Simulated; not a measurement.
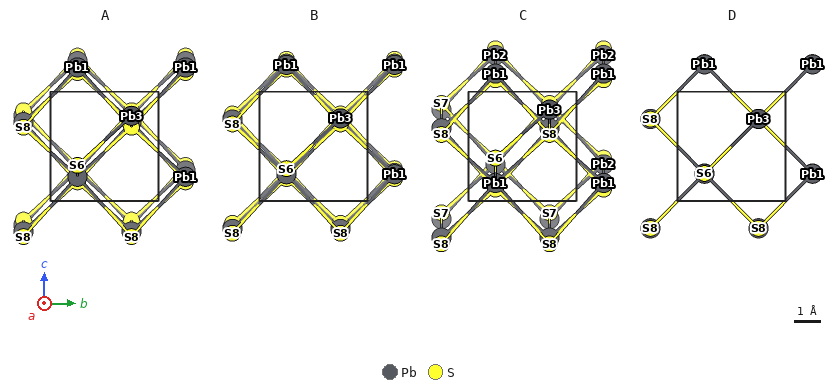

4 geometries from one relaxation of crystalline PbS (set up in Pnma), in shuffled order. A ball-and-stick model of the cell of the calculation, seen along the a axis.

These are results of an electronic-structure code, DFT, PBE, plane-wave PAW, default files, scalar-relativistic, not measurements. Settings: plane-wave cutoff 420 eV; k-point mesh 3 × 8 × 8; occupations fermi dirac; smearing width 0.01 eV; no spin polarisation; atoms relaxed in a fixed cell; force threshold 0.02 eV/Å; at most 60 steps.

### Order the frames from highest to lowest energy.

C, A, B, D. They are steps 0, 2, 3, 6, at +0.209 eV per cell of the calculation, +0.117 eV per cell of the calculation, +69.0 meV per cell of the calculation relative to the last. After 5 accepted moves (6 points after the start) the energy has fallen by 0.209 eV per cell of the calculation. The largest force component goes from 0.11 to 0.0044 eV/Å. The line search rejected the trial step at point 5 of the run, counted from 0. The largest moves, 0.64 Å, are those of S atoms. Largest moves by element: S 0.64 Å, Pb 0.36 Å. The cell stays as it was. Among the contacts that change: Pb–S 3.416 → 3.003 Å, Pb–S 2.750 → 3.011 Å, Pb–S 3.188 → 3.006 Å, Pb–S 2.843 → 3.005 Å. Among the angles between lasting bonds that change: Pb–S–Pb 97.0° → 90.0°, Pb–S–Pb 96.0° → 89.3°, S–Pb–S 96.0° → 89.3°. The space group stays Pnma (No. 62). The run took 7.9 min on 1 thread of Arm Neoverse N1, on a shared host, peak memory 0.72 GiB.
